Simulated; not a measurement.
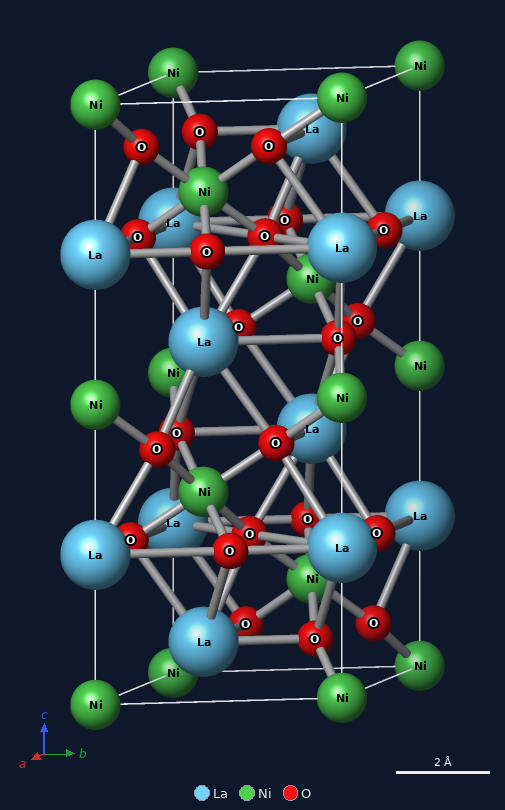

An orthographic ball-and-stick view of the structure, slightly off an axis. The conventional unit cell is drawn as a box. Cell: a = 5.44 Å, b = 5.44 Å, c = 13.07 Å, α = 90.00°, β = 90.00°, γ = 120.00°.

The picture shows a structure as deposited in the Crystallography Open Database, scaled to 99.2 % of the listed volume; the geometry isn't optimised. It went into a calculation with the program.

Q: Caption:

A: Composition: LaNiO₃. The lattice is rhombohedral (trigonal R) and the space group R-3c (No. 167). Atoms per cell: 30 (6 La, 6 Ni, 18 O). About every La there are twelve O at about 2.5 to 3.0 Å. Each Ni is bonded to six O in an octahedral arrangement at about 1.9 Å. O is linked to four La and two Ni in a distorted octahedral arrangement (about 2.5 to 3.0 Å to La, 1.9 Å to Ni). The bonds build a three-dimensional framework.

Computational set-up: DFT, PAW plane waves, r2SCAN+U, an energy cutoff of 500 eV, k-points about 0.35 Å⁻¹ apart, Fermi-Dirac smearing of 0.1 eV, U = 7.22 eV and J = 0.73 eV on Ni d, collinear spins.

Q: Which atoms carry magnetic moments in this run, and how do they order?

A: The state reached has parallel main moments. Sizes: Ni 1.5 μB; net moment 2.0 μB in the run's cell of 10 atoms.

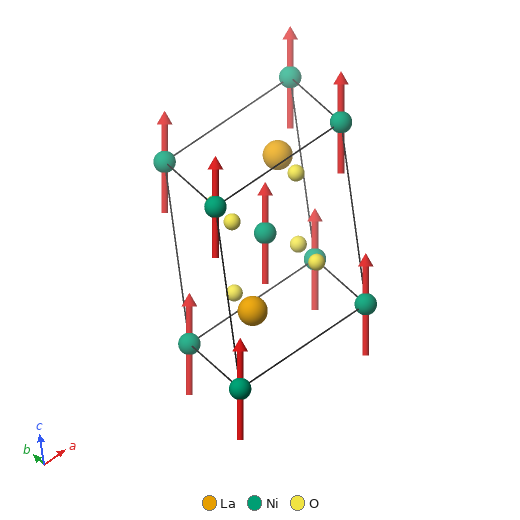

Site moments above 0.25 μB as arrows, small induced ones on non-metal atoms left out (red along the largest or up, blue against, purple across). The run's cell of 10 atoms is drawn, so axes and origin can differ from the first picture.

Q: What is the band gap, if any?

A: No gap: in this calculation bands cross the Fermi level.

Q: What net charge does each kind of atom have (Bader)?

A: La +2.16 e; Ni +1.46 e; O -1.21 e.

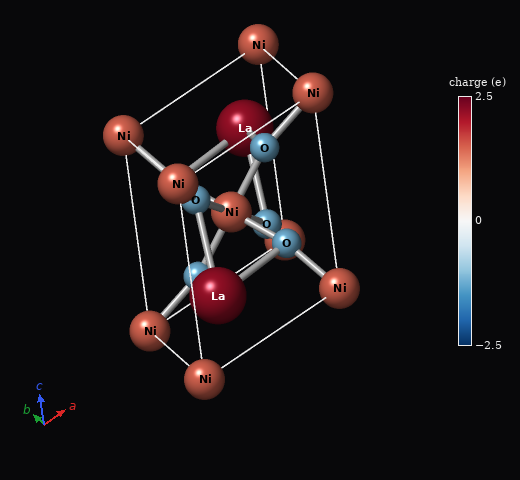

The atoms coloured by those charges. The run's cell of 10 atoms is drawn, so axes and origin can differ from the first picture.

Q: Has the structure come to rest?

A: No. The largest force is 0.13 eV/Å, on O. The pressure is 8.7 GPa, so the cell would expand.

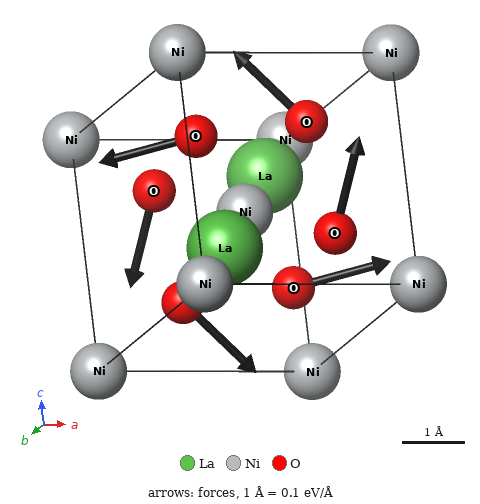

The forces as arrows. The run's cell of 10 atoms is drawn, so axes and origin can differ from the first picture.

The run behind this (10 atoms in its input) took 66 s (wall time) on 2 threads (processor not recorded). The program was a development build.
